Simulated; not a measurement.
## Run report: TaSe₂, density-of-states calculation (part 1 of 2)

System: TaSe₂ (P6₃/mmc, 6 atoms in the cell).
Method: DFT PBE, spin-orbit coupling, plane waves, PAW.

The structure derives from an entry of the Crystallography Open Database. Figures and captions count atoms from 1; the log counts them from 0 in places.

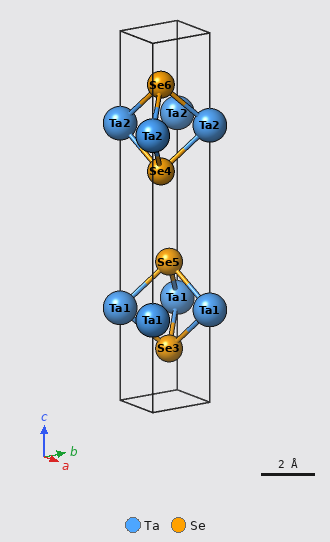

Figure 1. The structure as given in the input (ball-and-stick view of the cell of the calculation, seen slightly off an axis; atoms are numbered from 1 in the order of the input). An atom can appear more than once, as a periodic image.

**Results in brief**

- outcome: converged
- space group (tolerance 0.01 Å): P6₃/mmc (194)
- electrons treated: 90
- free energy: −41791.5577 eV
- Fermi energy: 9.314 eV
- gap on the k-point mesh: none (metallic)
- net moment of the cell: 0.00 μB
- integrated absolute moment: 0.00 μB
- pressure: −0.05 GPa
- largest force (length of the vector): 0.010 eV/Å
- hardware: 4 threads of Intel Xeon @ 2.50GHz (Skylake/Cascade Lake), 32 GiB of memory available, shared host
- wall time: 1.8 min (CPU time 6.9 min)
- peak memory: 1.9 GiB

**Notes**

The program warns: starting moments were lost or changed; the SCF threshold is looser than advised for the printed stress.

**Input**
```yaml
crystal:
  lattice:
    - [3.4710704962, 0.0, 0.0]
    - [-1.7355352481, 3.006035228, 0.0]
    - [0.0, 0.0, 14.2597867989]
  atoms:
    - { symbol: Ta, position: [0.0, 0.0, 0.25], spin: 1.0, spin_axis: [0.0, 0.0, -1.0] }
    - { symbol: Ta, position: [0.0, 0.0, 0.75], spin: 1.0, spin_axis: [0.0, 0.0, -1.0] }
    - { symbol: Se, position: [0.3333333333, 0.6666666667, 0.1324401899] }
    - { symbol: Se, position: [0.6666666667, 0.3333333333, 0.6324401899] }
    - { symbol: Se, position: [0.3333333333, 0.6666666667, 0.3675598101] }
    - { symbol: Se, position: [0.6666666667, 0.3333333333, 0.8675598101] }
basis:
  ecutwfc: 420
  ecutrho_ratio: 4
kpoints:
  mp_grid: { grid: [10, 10, 2] }
hamiltonian:
  xc: pbe
scf:
  occupations: { method: gaussian, width: 0.05 }
output:
  forces: true
  stress: true
  eigenvalues: true
  populations: true
  dos: { projected: true, de: 0.02 }
  write_density: true
  write_potential: true
  elf: true
  volumetric_format: npy
magnetization:
  noncollinear: true
  spin_orbit: true
```

Launched with:
```bash
dft run input.yaml --threads 4 --pin off --max-ram 7168MiB --backend cpu --events-out ev --progress --plain --runs-dir out
```

**The program's output**
```
Warning: output.stress: scf.convergence.dr2_threshold = 1e-7 eV (the SCF's general default) is looser than the 6e-10 eV advised for a printed stress (1e-10 eV for each atom of the cell: 6). What an SCF threshold leaves in a stress goes as its square root, and in the free energy as the threshold itself, and one threshold admits the most on a small cell: of the crystals measured, under no hybrid functional and no lock of the moments, on runs that ended without the residual-converged pass, on stresses that held no estimate of that error, the worst erred by over 100 MPa in a component at 1e-7 eV an atom and by under 5 at 1e-10. Set scf.convergence.dr2_threshold to 6e-10 eV or tighter. The threshold is an SCF's pass mark: one that does not reach it within its budget of iterations ends unconverged, or closes short of it on a stop that the run arms, and scf.convergence.dr2_threshold's page says what that costs each kind of run
Engine: dft, x86_64-unknown-linux-gnu
Pseudopotentials: kind: paw_fr
Pseudopotential: Ta, paw_fr, valence charge 13, recommended cutoff 420 eV (normal), Ta.paw#standard-fr
Pseudopotential: Se, paw_fr, valence charge 16, recommended cutoff 420 eV (normal), Se.paw#standard-fr
Functional definition: PBE
  parameter kappa = 0.804
  parameter beta = 0.06672455060314922
  exchange = pbe_x(kappa = kappa, mu = beta*pi^2/3)
  correlation = pbe_c(beta = beta)
Crystal: 6 atoms, lattice volume = 148.789 Å³
Basis set: ecut = 420 eV, 2897 PW (Γ), exchange–correlation on 48×48×192 points (8 copies of the dense FFT grid, shifted against one another)
Bands: 108, of which v1, the nominal top of the filled ones, is band 90 counted from 1 (89 counted from 0)
Symmetry: 12 space group operations + 12 with time reversal
Magnetic group: BNS 194.270 (UNI 1500), of the structure as read, at distance tolerance 5.3e-5 Å
k-points: 28 of 200 (time reversal used)
Projection manifold: j_resolved (fully-relativistic pseudo-atomic orbitals)
Non-local potential: Ta, projectors of the file, l = 0: 3, l = 1: 4, l = 2: 4, l = 3: 2
Non-local potential: Se, projectors of the file, l = 0: 2, l = 1: 4, l = 2: 6, l = 3: 2
PAW form: soft (Blöchl's): semilocal exchange-correlation on the pseudo side does not see the compensation charge
PAW one-centre angular grid: Ta, 590 points (default); XC on 64 Gauss nodes
PAW one-centre angular grid: Se, 590 points (default); XC on 96 Gauss nodes
Initial density: superposition of atomic densities (chi_scale 0.1, normalization cell, long waves kept (reshape's long-wave potential 0.15 eV rms))
Starting moments: Σ|m| = 2 μB on 2 of 6 sites
Initial wavefunctions: pseudopotential atomic-orbital guess
Functional: x = pbe(κ = 0.804, μ = 0.2195149727645171), c = pbe(β = 0.06672455060314922)
SCF iter   1: F=—  HF=-41795.112873 eV  |F-HF|=—  |Δ(HF+E_count)|=         —  Δρ=6.09e-2  dr2=2.54e1  dr2_m=4.52e-1  ethr=3.10e-3  |M|=6.59e-1 ∫|m|=7.60e-1 μB  |m|>n=0.0e0 m-floor=0.0e0 τ_xc=2.1e-15 mc-row=0.0e0  β_m=0.30  ⟨swp⟩=5.5  Hψ=13175  notcnv=0  defer=26
preconditioner: auto → Kerker (q_TF=auto, 2.509 Å⁻¹)  [metal: Δε(μ)=0.039 eV  Ē_g=7.804 eV  σ=0.050 eV  W_gap=0.42  n_scr=52 (ndim 8)  ℏωp=17.8 eV  f_vac=0.134  D(μ)=4.87/eV (n_scr^D=40)]
spin=Noncollinear: Kerker preconditioning applied to the charge; magnetization (m_x, m_y, m_z) channels mix plain (no charge-response kernel on spin).
SCF iter   2: F=—  HF=-41793.272041 eV  |F-HF|=—  |Δ(HF+E_count)|=    1.84e0  Δρ=3.75e-2  dr2=9.52e0  dr2_m=2.43e-1  ethr=3.10e-3  |M|=6.08e-1 ∫|m|=6.97e-1 μB  |m|>n=0.0e0 m-floor=0.0e0 τ_xc=4.4e-4 mc-row=0.0e0  β_m=0.30  ⟨swp⟩=2.2  Hψ=3934  notcnv=0  defer=302
SCF iter   3: F=—  HF=-41792.075770 eV  |F-HF|=—  |Δ(HF+E_count)|=    1.20e0  Δρ=1.97e-2  dr2=2.17e0  dr2_m=1.31e-1  ethr=3.10e-3  |M|=5.98e-1 ∫|m|=6.64e-1 μB  |m|>n=0.0e0 m-floor=0.0e0 τ_xc=4.2e-4 mc-row=0.0e0  β_m=0.30  ⟨swp⟩=2.3  Hψ=3674  notcnv=0  defer=302
SCF iter   4: F=—  HF=-41791.627057 eV  |F-HF|=—  |Δ(HF+E_count)|=   4.49e-1  Δρ=1.44e-2  dr2=4.92e-1  dr2_m=7.04e-2  ethr=2.41e-3  |M|=5.70e-1 ∫|m|=6.25e-1 μB  |m|>n=0.0e0 m-floor=0.0e0 τ_xc=4.3e-4 mc-row=0.0e0  β_m=0.30  ⟨swp⟩=2.2  Hψ=4282  notcnv=0  defer=309
SCF iter   5: F=—  HF=-41791.559710 eV  |F-HF|=—  |Δ(HF+E_count)|=   6.73e-2  Δρ=1.04e-2  dr2=1.61e-1  dr2_m=3.72e-2  ethr=5.47e-4  |M|=5.35e-1 ∫|m|=5.85e-1 μB  |m|>n=0.0e0 m-floor=0.0e0 τ_xc=4.8e-4 mc-row=0.0e0  β_m=0.30  ⟨swp⟩=3.0  Hψ=3725  notcnv=0  defer=309
SCF iter   6: F=—  HF=-41791.568866 eV  |F-HF|=—  |Δ(HF+E_count)|=   9.16e-3  Δρ=8.80e-3  dr2=2.80e-1  dr2_m=2.07e-2  ethr=1.79e-4  |M|=4.83e-1 ∫|m|=5.32e-1 μB  |m|>n=0.0e0 m-floor=0.0e0 τ_xc=5.0e-4 mc-row=0.0e0  β_m=0.30  ⟨swp⟩=3.0  Hψ=5436  notcnv=0  defer=309
SCF iter   7: F=—  HF=-41791.554038 eV  |F-HF|=—  |Δ(HF+E_count)|=   1.48e-2  Δρ=5.80e-3  dr2=1.09e-2  dr2_m=1.15e-2  ethr=1.79e-4  |M|=4.78e-1 ∫|m|=5.17e-1 μB  |m|>n=0.0e0 m-floor=0.0e0 τ_xc=4.9e-4 mc-row=0.0e0  β_m=0.30  ⟨swp⟩=3.0  Hψ=3846  notcnv=0  defer=309
Mixer restart at iter 7: flushing history
spin-set hold released at iteration 7 (site moments contracting): the magnetisation degrees of freedom join the quasi-Newton model from the next iteration; the mixer history was flushed
SCF iter   8: F=—  HF=-41791.548919 eV  |F-HF|=—  |Δ(HF+E_count)|=   5.12e-3  Δρ=4.39e-3  dr2=8.74e-3  dr2_m=6.56e-3  ethr=1.22e-5  |M|=4.58e-1 ∫|m|=4.92e-1 μB  |m|>n=0.0e0 m-floor=0.0e0 τ_xc=4.9e-4 mc-row=0.0e0  β_m=0.53  ⟨swp⟩=2.1  Hψ=4990  notcnv=0  defer=307
SCF iter   9: F=—  HF=-41791.552584 eV  |F-HF|=—  |Δ(HF+E_count)|=   3.66e-3  Δρ=1.63e-3  dr2=1.32e-3  dr2_m=9.03e-4  ethr=9.71e-6  |M|=4.02e-1 ∫|m|=4.26e-1 μB  |m|>n=0.0e0 m-floor=0.0e0 τ_xc=4.4e-4 mc-row=0.0e0  β_m=0.67  ⟨swp⟩=2.0  Hψ=5109  notcnv=0  defer=307
SCF iter  10: F=—  HF=-41791.555137 eV  |F-HF|=—  |Δ(HF+E_count)|=   2.55e-3  Δρ=7.31e-4  dr2=3.73e-4  dr2_m=1.83e-4  ethr=1.47e-6  |M|=3.50e-1 ∫|m|=3.68e-1 μB  |m|>n=0.0e0 m-floor=0.0e0 τ_xc=3.6e-4 mc-row=0.0e0  β_m=0.84  ⟨swp⟩=2.1  Hψ=3678  notcnv=0  defer=307
SCF iter  11: F=—  HF=-41791.556453 eV  |F-HF|=—  |Δ(HF+E_count)|=   1.32e-3  Δρ=4.83e-4  dr2=1.12e-4  dr2_m=7.97e-5  ethr=4.14e-7  |M|=2.86e-1 ∫|m|=2.99e-1 μB  |m|>n=0.0e0 m-floor=0.0e0 τ_xc=2.6e-4 mc-row=0.0e0  β_m=0.92  ⟨swp⟩=2.3  Hψ=4928  notcnv=0  defer=307
SCF iter  12: F=—  HF=-41791.557138 eV  |F-HF|=—  |Δ(HF+E_count)|=   6.85e-4  Δρ=3.17e-4  dr2=7.15e-5  dr2_m=3.44e-5  ethr=1.25e-7  |M|=2.01e-1 ∫|m|=2.10e-1 μB  |m|>n=0.0e0 m-floor=0.0e0 τ_xc=1.3e-4 mc-row=0.0e0  β_m=0.96  ⟨swp⟩=3.0  Hψ=5938  notcnv=0  defer=307
SCF iter  13: F=—  HF=-41791.557549 eV  |F-HF|=—  |Δ(HF+E_count)|=   4.11e-4  Δρ=1.70e-4  dr2=1.09e-5  dr2_m=9.82e-6  ethr=7.94e-8  |M|=1.18e-1 ∫|m|=1.24e-1 μB  |m|>n=0.0e0 m-floor=0.0e0 τ_xc=4.4e-5 mc-row=0.0e0  β_m=0.98  ⟨swp⟩=2.9  Hψ=6068  notcnv=0  defer=307
SCF iter  14: F=—  HF=-41791.557631 eV  |F-HF|=—  |Δ(HF+E_count)|=   8.26e-5  Δρ=1.26e-4  dr2=6.05e-6  dr2_m=5.46e-6  ethr=1.21e-8  |M|=9.04e-2 ∫|m|=9.50e-2 μB  |m|>n=0.0e0 m-floor=0.0e0 τ_xc=2.5e-5 mc-row=0.0e0  β_m=0.99  ⟨swp⟩=3.0  Hψ=5846  notcnv=0  defer=307
SCF iter  15: F=—  HF=-41791.557702 eV  |F-HF|=—  |Δ(HF+E_count)|=   7.10e-5  Δρ=5.80e-5  dr2=6.46e-6  dr2_m=1.15e-6  ethr=6.72e-9  |M|=4.44e-2 ∫|m|=4.65e-2 μB  |m|>n=0.0e0 m-floor=0.0e0 τ_xc=6.3e-6 mc-row=0.0e0  β_m=0.99  ⟨swp⟩=3.0  Hψ=6004  notcnv=0  defer=307
SCF iter  16: F=—  HF=-41791.557717 eV  |F-HF|=—  |Δ(HF+E_count)|=   1.52e-5  Δρ=2.53e-5  dr2=5.65e-7  dr2_m=2.19e-7  ethr=6.72e-9  |M|=2.08e-2 ∫|m|=2.18e-2 μB  |m|>n=0.0e0 m-floor=0.0e0 τ_xc=1.4e-6 mc-row=0.0e0  β_m=1.00  ⟨swp⟩=3.0  Hψ=5773  notcnv=0  defer=307
SCF iter  17: F=—  HF=-41791.557722 eV  |F-HF|=—  |Δ(HF+E_count)|=   4.14e-6  Δρ=1.19e-5  dr2=8.91e-7  dr2_m=3.25e-8  ethr=6.28e-10  |M|=7.80e-3 ∫|m|=8.13e-3 μB  |m|>n=0.0e0 m-floor=0.0e0 τ_xc=2.0e-7 mc-row=0.0e0  β_m=1.00  ⟨swp⟩=3.0  Hψ=6040  notcnv=0  defer=307
SCF iter  18: F=—  HF=-41791.557722 eV  |F-HF|=—  |Δ(HF+E_count)|=   5.64e-7  Δρ=4.06e-6  dr2=4.33e-8  dr2_m=1.17e-9  ethr=1.11e-10  |M|=1.20e-3 ∫|m|=1.24e-3 μB  |m|>n=0.0e0 m-floor=0.0e0 τ_xc=4.6e-9 mc-row=0.0e0  β_m=1.00  ⟨swp⟩=14.1  Hψ=25026  notcnv=0
SCF iter  19: F=—  HF=-41791.557722 eV  |F-HF|=—  |Δ(HF+E_count)|=   5.22e-8  Δρ=1.24e-6  dr2=5.00e-9  dr2_m=2.91e-10  ethr=4.81e-11  |M|=3.75e-4 ∫|m|=4.02e-4 μB  |m|>n=0.0e0 m-floor=0.0e0 τ_xc=5.4e-10 mc-row=0.0e0  β_m=0.99  ⟨swp⟩=9.6  Hψ=18847  notcnv=0
SCF iter  20: F=-41791.557722 eV  HF=-41791.557722 eV  |F-HF|=3.64e-10  |Δ(HF+E_count)|=   4.06e-9  Δρ=4.90e-7  dr2=5.36e-10  dr2_m=1.96e-11  ethr=5.56e-12  |M|=1.33e-4 ∫|m|=1.41e-4 μB  |m|>n=0.0e0 m-floor=0.0e0 τ_xc=4.9e-11 mc-row=0.0e0  ⟨swp⟩=7.2  Hψ=15020  notcnv=0
WARN: the starting moments were not kept: the SCF closed with an absolute magnetisation of 1.4e-4 μB, where they sum to 2 μB in size (2 sites). That is at most 0.1 of that sum. Measured as dr2_m measures the in/out step, that magnetisation stands 1.2e-9 eV from none, at or under the dr2_threshold of 1.0e-7 eV: it is no larger than a step whose dr2_m would equal this threshold. The system may hold no moment; this SCF shows only that its start led to no more than that. To try another start: raise the starting moments (crystal.atoms[].spin, magnetization.per_species, magnetization.initial_magnetization, or on a non-collinear deck that types none of these the spinor_matrix: blocks that start its atoms; where the total moment is fixed, keep their sum and leave initial_magnetization as it is; typed ones take the place of any that the run laid by itself, positive ones on a crystal's lanthanoids without a Hubbard term where scf.initial_density.shell_occupations: [] is typed) or, if the notice of its spin-set hold's release reads "site moments contracting" or "site moments show no strong build", lengthen the hold (scf.mixing.spin_hold: { on: { confirm: 4 } }). Each may lead to a state that holds a moment. A second SCF, from the converged charge density, with the starting moments and any scf.initial_density.shell_occupations laid on it anew, would have followed, and was not run: the deck does not ask for one (magnetization.retry_lost_moments is false, the default). To let it run, set magnetization.retry_lost_moments: true and run the deck again, where that key's refused combinations let it; where memory then withholds it, that run's warning says so.
SCF 1 converged in 20 iterations: F = -41791.557722 eV  dr2 = 5.36e-10
  greatest PAW one-centre occupation: 0.999 electrons in one spin orbital (limit 2), on the Ta atom at site 1 (counted from 0), in its partial waves of l = 0
```

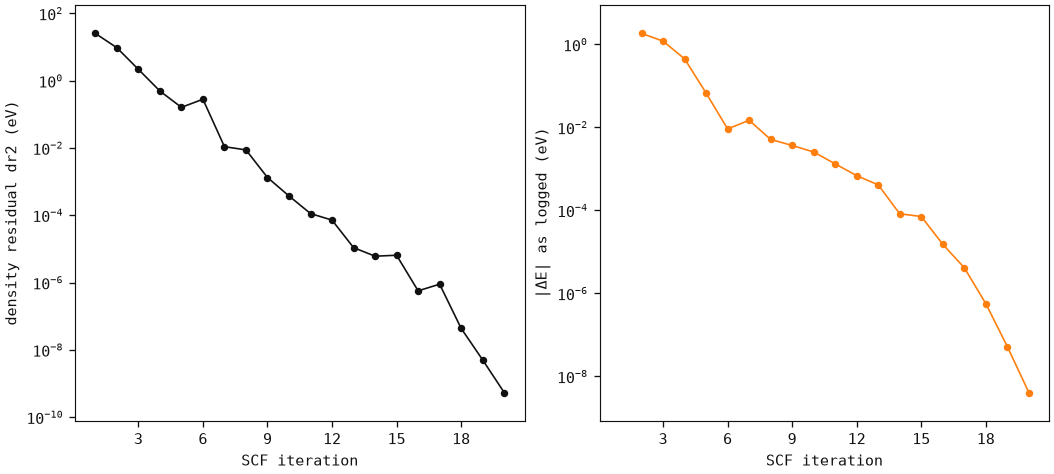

Figure 2. Convergence of the self-consistent field: density residual dr2 and size of the energy change against the SCF iteration. The residual falls almost steadily, with no more than small rises.

```
SCF converged after 20 iterations
Magnetization: |M| = 0.0001 μB,  M = (+0.0000, -0.0000, +0.0001) μB
Absolute magnetization: 0.0001 μB (∫|m|, with the PAW one-centre terms)
  site 0: m = (-0.0000, +0.0000, +0.0000) μB, |m| = 0.0000 μB  (R = 1.08 Å)
  site 1: m = (+0.0000, -0.0000, +0.0000) μB, |m| = 0.0000 μB  (R = 1.08 Å)
  site 2: m = (+0.0000, -0.0000, +0.0000) μB, |m| = 0.0000 μB  (R = 1.08 Å)
  site 3: m = (-0.0000, -0.0000, +0.0000) μB, |m| = 0.0000 μB  (R = 1.08 Å)
  site 4: m = (+0.0000, +0.0000, +0.0000) μB, |m| = 0.0000 μB  (R = 1.08 Å)
  site 5: m = (-0.0000, +0.0000, +0.0000) μB, |m| = 0.0000 μB  (R = 1.08 Å)
Free energy (F): -41791.557722 eV
Harris-Foulkes:  -41791.557722 eV  (|F-HF|=3.64e-10)
Internal energy: -41791.550835 eV  (E = F + TS)
E sigma→0 (E₀):  -41791.554278 eV
Entropy (-TS):   -0.006888 eV (-1.148 meV/atom)
Fermi energy:    9.313761 eV
--- Per-component energies (eV) ---
  E_band       = -1915.215534
  E_kinetic    = 1205.021778
  E_local      = -13091.750287  (includes V_loc(G=0)·N_el)
  E_nonlocal   = -2360.434399
  E_hartree    = 6241.296570
  E_xc         = -853.475630
  E_vxc        = -800.826459  (∫ρ·V_xc dr)
  E_paw        = -24478.616549  (= ΣΔE_a)
  E_vpaw       = 650.182862  (= ΣTr[D̂ρ^β])
  E_aug_tail   = -0.002013  (compensation charges beyond the density's cutoff)
  E_ewald      = -8453.590303
  E_smearing   = -0.006888  (= −TS)
  E_closure    = 0.000000  (closes the sum)
  Σ components = -41791.557722   (vs F -41791.557722, Δ=0.00e0)
```
